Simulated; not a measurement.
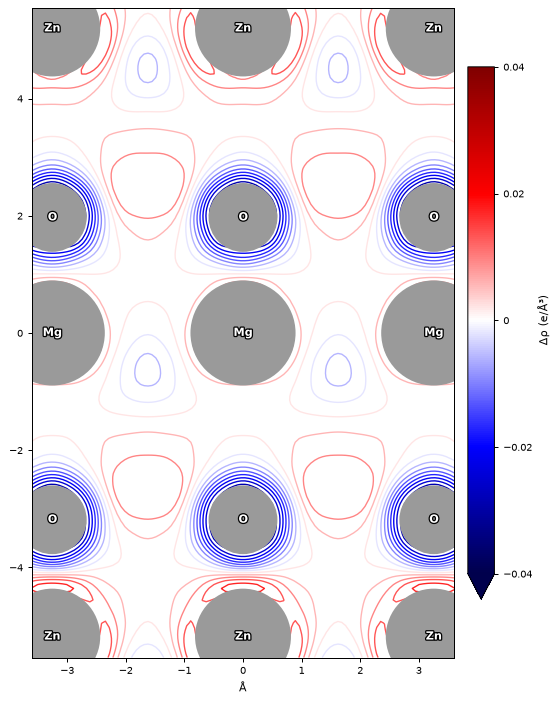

MgZn$_{3}$O$_{4}$: difference of two self-consistent densities at the same geometry, ρ(PBEsol) − ρ(r2SCAN), on the (101̄) plane of the conventional cell. Grey discs cover the cores, where the PAW densities can't be compared. Cores are masked to 0.9 Å (Mg), 0.8 Å (Zn) and 0.6 Å (O).

Space group Cm. The cell comes from a database of computed structures, not from a measurement.

Both runs: unnamed code, scalar-relativistic, plane waves and PAW, cutoffs of 420 and 500 eV, same k-points and PAW files (made with PBE).

Question: How does the change of level move the electrons?

Answer: Against r2SCAN, and outside the masked cores, the largest gain lies at the edge of the masked core of Zn, and the largest loss lies at the edge of the masked core of O. Bader charges are Mg +1.74, Zn +1.27 and O −1.49 to −1.29 e with r2SCAN and Mg +1.71, Zn +1.19 and O −1.43 to −1.22 e with PBEsol. At this volume the pressure is −1 GPa with r2SCAN and −1 GPa with PBEsol. The gap on the mesh is 1.81 eV with r2SCAN and 1.25 eV with PBEsol.

Run times: 2.2 min (PBEsol) and 4.1 min (base cell), on 2 threads of AMD EPYC (Zen 3), on a shared host.
